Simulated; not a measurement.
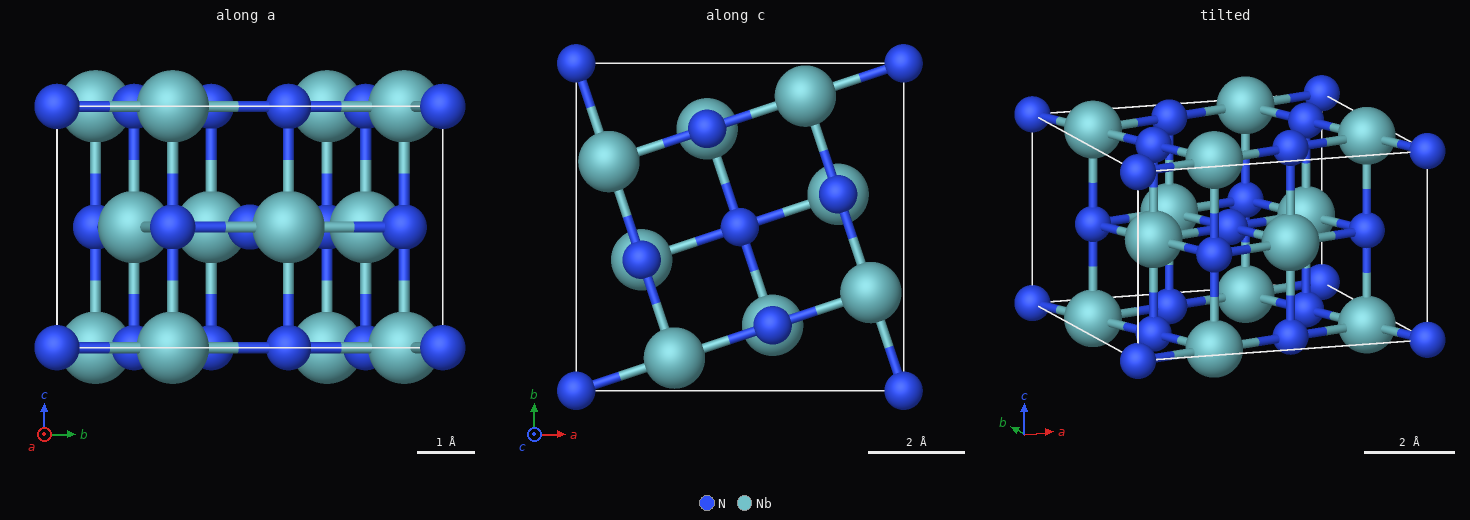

Shown here is a ball-and-stick view of the crystal, taken along the a axis, along the c axis and slightly off an axis. One conventional unit cell is framed, with atoms on its boundary repeated.

The cell is given by a = 6.89 Å, b = 6.89 Å, c = 4.31 Å, α = 90.00°, β = 90.00°, γ = 90.00°.

Connected in the drawing: N–Nb up to 2.71 Å (cut-off distances).

**Read off the composition.**

Nb4N5. The cell holds 8 Nb, 10 N, counting shared atoms by their share.

**Identify the Bravais lattice.**

Body-centred tetragonal.

**What space-group symmetry does the structure have?**

I4/m (No. 87), with N on 2a, N on 8h and Nb on 8h.

The picture shows a structure as deposited in the Crystallography Open Database, scaled to 100.6 % of the listed volume; the geometry isn't optimised. It was run through an electronic-structure code as a DFT input.

At this level of theory the cell isn't at rest (force components up to 1.9 eV/Å), so its distances can differ from those at equilibrium, the more so the softer the solid.

Timing: the run behind this (9 atoms in its input) needed 93 s of wall time on one thread (processor not recorded). The program was a development build.
